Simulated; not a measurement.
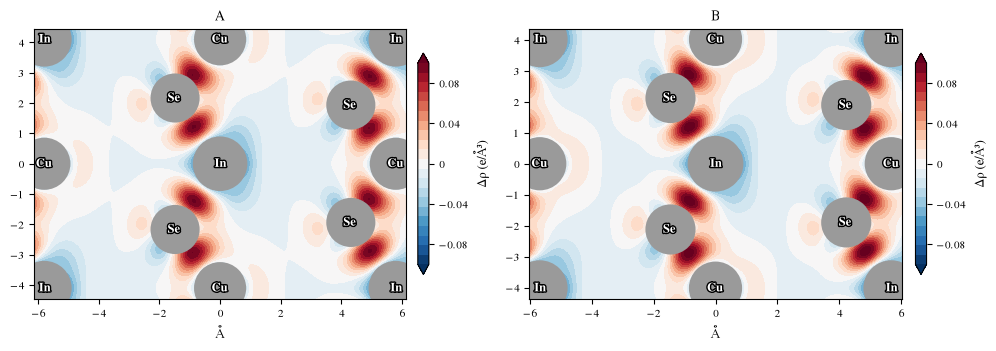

Zn2InCuSe4: deformation density on the (11̄0) plane of the conventional cell at two volumes, with the same fractional coordinates and one colour scale. Grey discs cover the cores. Panel B has 94 % of the volume of panel A.

Space group I-42m. The cell comes from a database of computed structures, not from a measurement.

Method: DFT PBEsol, scalar-relativistic, plane waves, PAW.

Q: What changes between the database cell and the scaled one?

A: From A to B, Cu–Se goes from 2.44 to 2.39 Å, and Δρ at its midpoint from +0.08 to +0.09 e/Å³.
- From A to B, In–Se goes from 2.63 to 2.57 Å, and Δρ at its midpoint from +0.087 to +0.092 e/Å³.
- The pressure is −2.9 GPa in A and 0.8 GPa in B.
- Bader charges in A: Zn +0.71, In +0.99, Cu +0.34 and Se −0.68 e; in B: Zn +0.70, In +0.99, Cu +0.32 and Se −0.68 e.
- The rearranged charge is 0.19 e an atom in A and 0.19 e in B.

Of two timed runs behind this (inputs of 8 atoms), the shorter took 1.8 min of wall time and the longer 1.9 min, on 2 threads of Arm Neoverse N1. The hosts were shared with other jobs. The program was a development build.
